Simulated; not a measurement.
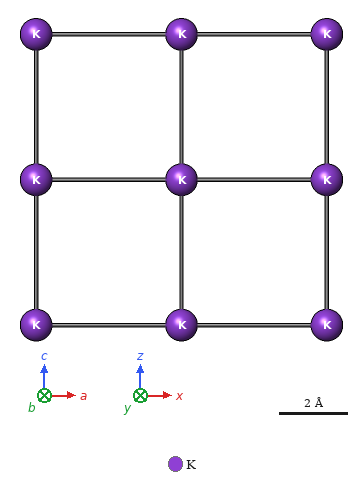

Energy scan for a crystal of K (Pm-3m), in which the ratio of the cell's length along z to its lengths across, counted as 1 for the reference, is changed at fixed volume (a tetragonal or Bain path), with the atoms kept at their fractional coordinates. x, y and z are the Cartesian axes of the input. The picture shows the reference cell. The picture is a ball-and-stick view of the cell of the calculation, repeated 2 × 1 × 2 with one cell outlined, seen along the b axis.

Level of theory: DFT PBE, scalar-relativistic, plane waves, PAW. Settings: plane-wave cutoff 420 eV; k-point mesh 12 × 12 × 12; occupations gaussian; smearing width 0.15 eV; no spin polarisation. Energies (free energies at the smearing named) are counted from the cell as listed in its source, which wasn't relaxed.

Input
```yaml
crystal:
  lattice:
    - [4.31043949, 0.0, 0.0]
    - [0.0, 4.31043949, 0.0]
    - [0.0, 0.0, 4.31043949]
  atoms:
    - { symbol: K, position: [0.0, 0.0, 0.0] }
basis:
  ecutwfc: 420
kpoints:
  mp_grid: { grid: [12, 12, 12] }
hamiltonian:
  xc: pbe
scf:
  occupations: { method: gaussian, width: 0.15 }
output:
  forces: true
  stress: true
  eigenvalues: true
```

Predict the energy profile (the relative ratio: 0.650, 0.707, 0.780, 0.850, 0.920, 0.960, 1.000, 1.050, 1.100, 1.200, 1.300, 1.414, 1.500).

Answer.
```tsv
axial ratio over its reference value	E − E(ref) (meV/atom)
0.650	331
0.707	205
0.780	101
0.850	42
0.920	11
0.960	2
1.000	0
1.050	3
1.100	12
1.200	44
1.300	88
1.414	149
1.500	198
```

Of the computed points the lowest is at the relative ratio 1.00, 0 meV/atom. The end points stand at 331 meV/atom (0.65) and 198 meV/atom (1.50). The distortion takes the space group from Pm-3m to P4/mmm. At the relative ratio 1.50 the cell of the drawing goes a 4.310 → 3.766 Å, b 4.310 → 3.766 Å, c 4.310 → 5.648 Å.

The computed profile:

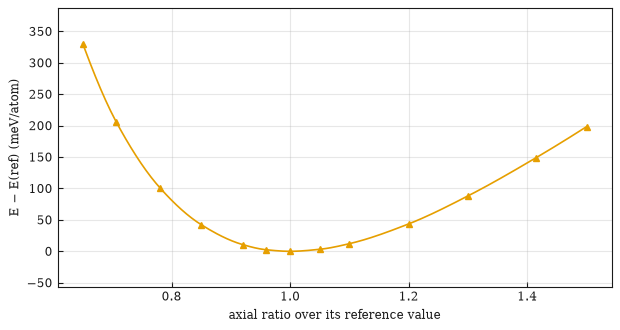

Timing: 13 of the runs behind this (PBE single point) took 5.3 to 13 s of wall time each (median 12 s), on one thread (processor not recorded). The program was a development build.
